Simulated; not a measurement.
NdN

```
CELL_PARAMETERS angstrom
5.23265 0.00000 0.00000
0.00000 5.23265 0.00000
0.00000 0.00000 5.23265
ATOMIC_POSITIONS crystal
Nd 0.50000 0.00000 0.00000
Nd 0.00000 0.50000 0.00000
Nd 0.00000 0.00000 0.50000
Nd 0.50000 0.50000 0.50000
N 0.00000 0.00000 0.00000
N 0.50000 0.50000 0.00000
N 0.50000 0.00000 0.50000
N 0.00000 0.50000 0.50000
```

Space group Fm-3m; computed pressure about −9 GPa in this cell; the SCF solution may not be the lowest one; no Hubbard U on the f states and no spin–orbit coupling; the program warned that a lower state may break the symmetry and an open shell was started evenly filled; spin-polarised.

Theory: Kohn-Sham DFT of a periodic cell, PBE, built-in PAW.

Q: Predict the valence pseudo-density and spin density between the atoms.

A: Nd–N (2.62 Å): the density is about 0.3 e/Å³ at the midpoint.
The spin density sits on Nd: +3.0 μB (×4) in one cell of 8 atoms, with smaller moments on N (up to −0.16 μB): parallel moments, as they must be, since the calculation's own cell holds one magnetic site. The cell of the calculation (2 atoms) carries 3.0 μB of net spin moment.

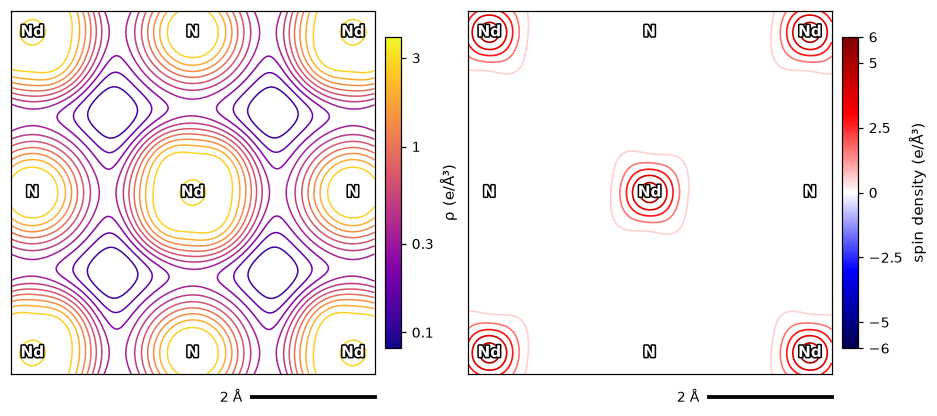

Computed valence pseudo-density and spin density on the (001) plane of the conventional cell, in this order. 

Run time: the PBE single point behind this (2 atoms in its input) took 19 s of wall time on 2 threads of Arm Neoverse V2, with a peak memory of 0.39 GiB. Launch command: `dft run input.yaml --threads 2 --pin off --max-ram 5120MiB --backend cpu --events-out ev --progress --plain --runs-dir out`. The host was shared, and the program was a development build.
